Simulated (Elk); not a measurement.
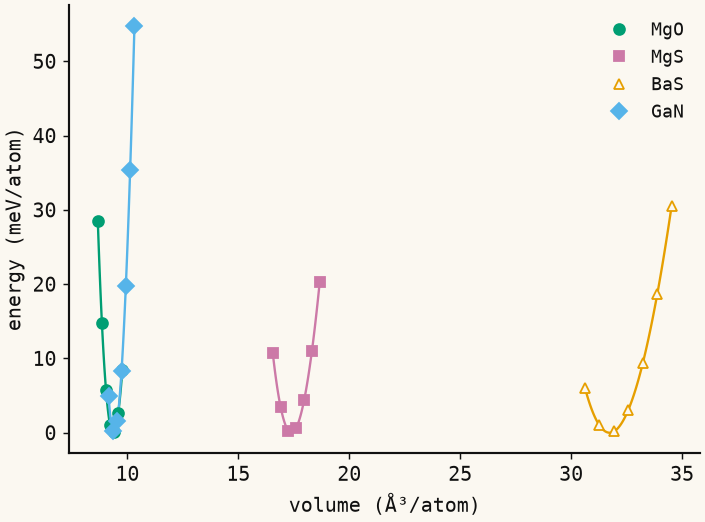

The picture above shows the energy against volume, with one curve for each compound, for BaS, GaN, MgO and MgS (all in space group Fm-3m (No. 225)).

Calculation (Elk 11.2.3 (patched build)): all-electron LAPW DFT, no spin polarisation; energies at scaled volumes of the given cell, shape and fractions fixed, counted from the fit's minimum, third-order Birch-Murnaghan fit. Level: PBEsol.

occupations Fermi–Dirac; smearing width 0.05 eV; potentials APW+lo converged.

Settings that differ: MgO: k mesh 11×11×11; MgS: k mesh 9×9×9; BaS: k mesh 7×7×7; GaN: k mesh 11×11×11.

> Order the curves by fitted bulk modulus, smallest first.

BaS 46.5, MgS 78.1, MgO 157.2, GaN 232.6 GPa.

Cost: 4 timed runs behind this (inputs of 2 atoms) took 2.6 to 5.7 min of wall time each, on 2 to 4 threads of Arm Neoverse V1 or Arm Neoverse V2. The hosts were shared with other jobs.
